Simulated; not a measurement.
Here is a crystal structure:

```
Hf S
1.0
     3.39856    0.00000    0.00000
    -1.69928    2.94324    0.00000
     0.00000    0.00000    3.45118
Hf S
1 1
Direct
  0.00000 0.00000 0.00000
  0.33333 0.66667 0.50000
```

Q: Summarise the structure in words.

A: The formula is HfS. The lattice is primitive hexagonal and the space group P-6m2 (No. 187). This arrangement goes by the name tungsten carbide (WC) type. It has 2 atoms to the cell (1 Hf, 1 S). Hf is surrounded by six S in a trigonal prismatic arrangement at 2.61 Å. Each S has six Hf in a trigonal prismatic arrangement at 2.61 Å. Some metal-metal contacts may not be counted. The bonds build a three-dimensional framework.

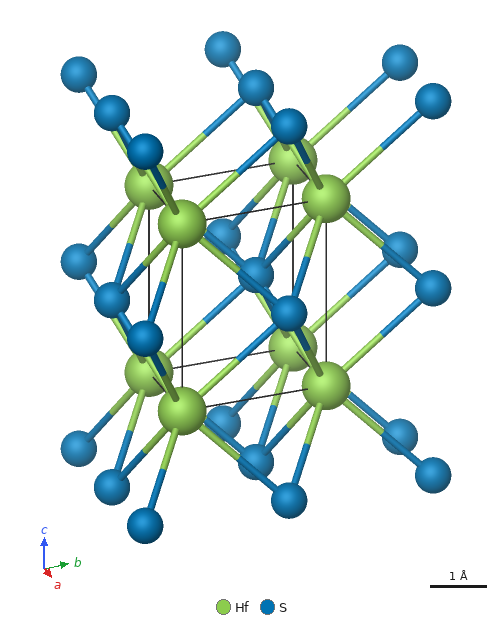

This ball-and-stick model is shown slightly off an axis. Atoms at the boundary of the conventional unit cell (the box) are drawn once for each face, edge or corner they touch. Atoms outside the box are added where they are bonded to one inside.

It goes back to a structure based on an entry of the Materials Project. Earlier steps of the study may have refined or changed the cell and positions. It went into a calculation with the program.

Cost: a run of the PBE single point behind this (2 atoms in its input) took 99 s of wall time on one thread of AMD EPYC 7571, with a peak memory of 0.77 GiB. The command was `dft run input.yaml --threads 1 --pin off --max-ram 2560MiB --backend cpu --events-out ev --progress --plain --runs-dir out`. The host was shared, and the program was a development build.
